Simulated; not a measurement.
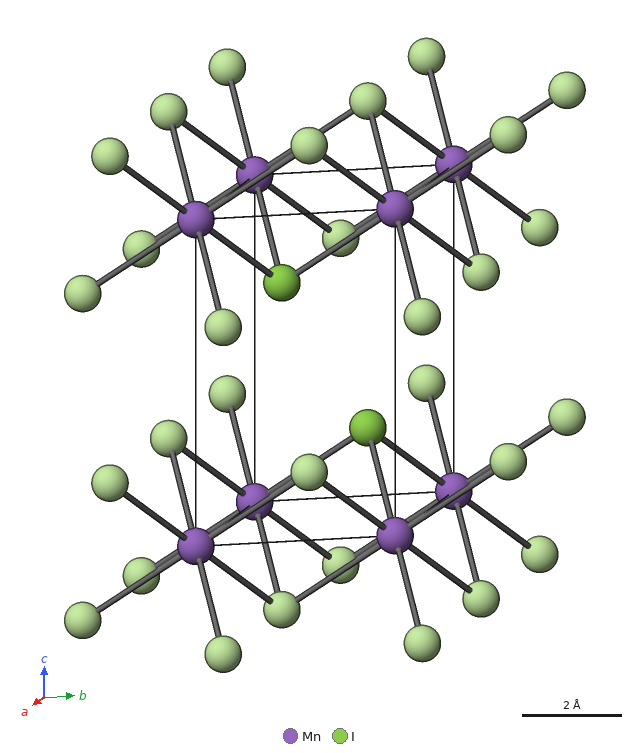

Ball-and-stick drawing of the structure, looking slightly off an axis. The conventional unit cell is outlined; an atom on or near a face, edge or corner is repeated at each equivalent position. Outside the box, the atoms bonded to those within are drawn, in fainter colours.

MnI₂, cadmium iodide (CdI₂, 1T) type, space group P-3m1 (No. 164), a = 4.160 Å, b = 4.160 Å, c = 6.820 Å, α = 90.00°, β = 90.00°, γ = 120.00°. The starting point was a structure as deposited in the Crystallography Open Database. Earlier steps of the study, as a rule a relaxation of our own, may have changed the cell and positions, so they can lie some per cent off the listed ones. The program was used for an electronic-structure calculation on it.

This one geometry was computed with an electronic-structure code (DFT, plane waves, PAW) at three levels of theory: PBE+U (U_eff = 3.90 eV on Mn d), PBE and LDA.

> Which level gives the highest pressure at this volume, and what does that say about its equilibrium volume?

Highest: PBE+U (U_eff = 3.90 eV on Mn d) (0.9 GPa), which points to the largest equilibrium volume. Lowest, with the smallest volume: LDA (-4.0 GPa). Levels within 0.5 GPa of each other can't be told apart.

> How does the band gap change with the level of theory?

LDA: a gap of 0.88 eV on the k-mesh; PBE: a gap of 1.16 eV on the k-mesh; PBE+U (U_eff = 3.90 eV on Mn d): a gap of 2.69 eV on the k-mesh.

> Collect the results in a table.

| level | cutoff (eV) | k-mesh of the run's cell | gap (eV) | pressure (GPa) | absolute moment (μB/atom) |
| --- | --- | --- | --- | --- | --- |
| PBE+U (U_eff = 3.90 eV on Mn d) | 420 | 6×6×4 | 2.69 | 0.9 | 1.67 |
| PBE | 420 | 10×10×6 | 1.16 | -0.5 | 1.67 |
| LDA | 420 | 10×10×6 | 0.88 | -4.0 | 1.67 |

Gaps are taken on the k-mesh, the band path or extra points of each run.

Wall times with 3 atoms in the input: PBE+U single point, 3.1 s on 4 threads of Arm Neoverse V1; PBE single point, 9 s on 4 threads of Arm Neoverse V2; LDA single point, 14 s on 4 threads of Intel Xeon Platinum 8375C (Ice Lake). Launch command: `dft run input.yaml --threads 4 --pin off --max-ram 9216MiB --backend cpu --events-out ev --progress --plain --runs-dir out`. The times give a sense of scale, and aren't a controlled comparison. The hosts were shared with other jobs. The program was a development build.
